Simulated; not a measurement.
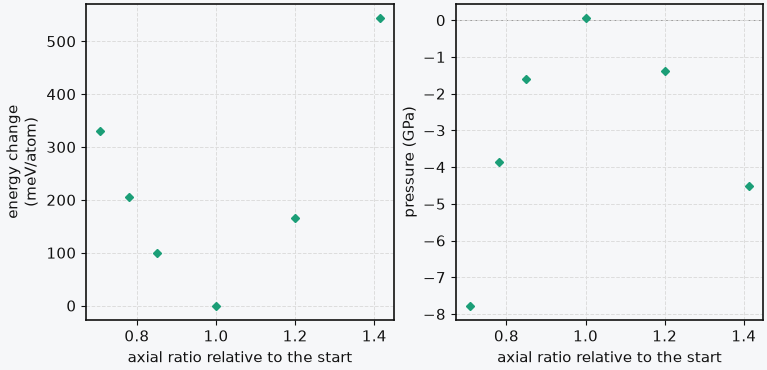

Computed with an electronic-structure code: deformation of a crystal at fixed volume, lengths along the axis scaled against those across it, fractional coordinates fixed, by plane-wave density functional theory with PAW datasets, free energies less that of the undisturbed cell, pressure positive in compression; scalar-relativistic. Level: PBE, no spin polarisation.

- wave cutoff: 420 eV
- k mesh: 24×24×24
- occupations: Gaussian
- smearing width: 0.15 eV
- k shift: (0, 0, 0) (mesh steps)
- start: relaxed
- path: tetragonal
- axis direction: (0, 0, 1) (Cartesian unit vector)

Structure:
```
CELL_PARAMETERS angstrom
0.00000 2.45773 2.45773
2.45773 0.00000 2.45773
2.45773 2.45773 0.00000
ATOMIC_POSITIONS crystal
Hf 0.00000 0.00000 0.00000
N 0.75000 0.75000 0.75000
```

Figure. Energy change and pressure against relative axial ratio for HfN, space group F-43m (No. 216).

The energy change is 331 meV/atom at relative axial ratio 0.707 and 544 meV/atom at 1.414; the lowest computed point is at relative axial ratio 1.000 (0 meV/atom). The pressure goes from −7.772 GPa at relative axial ratio 0.707 to −4.504 GPa at 1.414, not monotonically, with a high of 0.056 GPa at 1.000.

Keep in mind: no spin polarisation, a magnetic state may lie lower.

Run times: 6 of the runs behind this (PBE single point; inputs of 2 atoms) took 23 to 49 s of wall time each (median 46 s), on one thread of Arm Neoverse V2. Launch command: `dft run input.yaml --threads 1 --pin off --max-ram 2560MiB --backend cpu --events-out ev --progress --plain --runs-dir out`. The hosts were shared, so the times are rough. The program was a development build.
